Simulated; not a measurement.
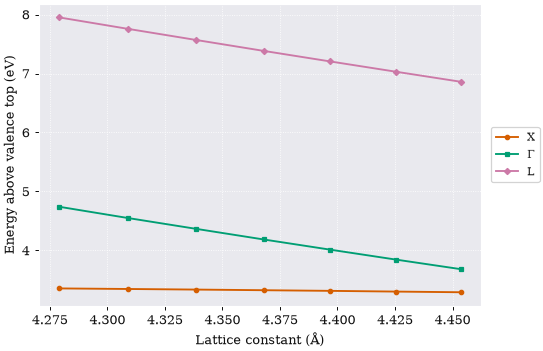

Lowest conduction level at each named k point, counted from the valence-band top at Γ.

System: zincblende AlN, space group F-43m (No. 216), 2 atoms in the primitive cell. The cell is scaled uniformly. Computed with an electronic-structure code: PBE, built-in PAW, no spin polarisation, no spin-orbit coupling, 10×10×10 k mesh, 420 eV cutoff, Fermi-Dirac smearing of 0.05 eV.

> How does each level move from a = 4.279 Å to a = 4.454 Å?

X falls by 0.07 eV, Γ falls by 1.06 eV and L falls by 1.09 eV.

> Which of these conduction levels is lowest, and does that change?

The lowest is the one at X, over the whole range, so among these points the gap stays indirect.

> What are the deformation potentials dE/d ln V?

Straight lines against ln V have slopes of −0.5 eV at X, −8.8 eV at Γ and −9.1 eV at L.

The values:
| cell | X (eV) | Γ (eV) | L (eV) |
| --- | --- | --- | --- |
| a = 4.279 Å | 3.36 | 4.74 | 7.95 |
| a = 4.309 Å | 3.35 | 4.55 | 7.76 |
| a = 4.339 Å | 3.34 | 4.37 | 7.57 |
| a = 4.368 Å | 3.33 | 4.19 | 7.38 |
| a = 4.397 Å | 3.32 | 4.01 | 7.20 |
| a = 4.425 Å | 3.30 | 3.84 | 7.03 |
| a = 4.454 Å | 3.29 | 3.68 | 6.86 |

LDA, GGA and most meta-GGA functionals understate gaps. The usual form of AlN is wurtzite.

Wall times with 2 atoms in the input: PBE single point (6 runs), 0.61 to 0.83 s each on 2 threads of Arm Neoverse V1; PBE band structure, 1.4 s on 2 threads of Arm Neoverse V2. The times give a sense of scale, and aren't a controlled comparison. The hosts were shared with other jobs. The program was a development build.
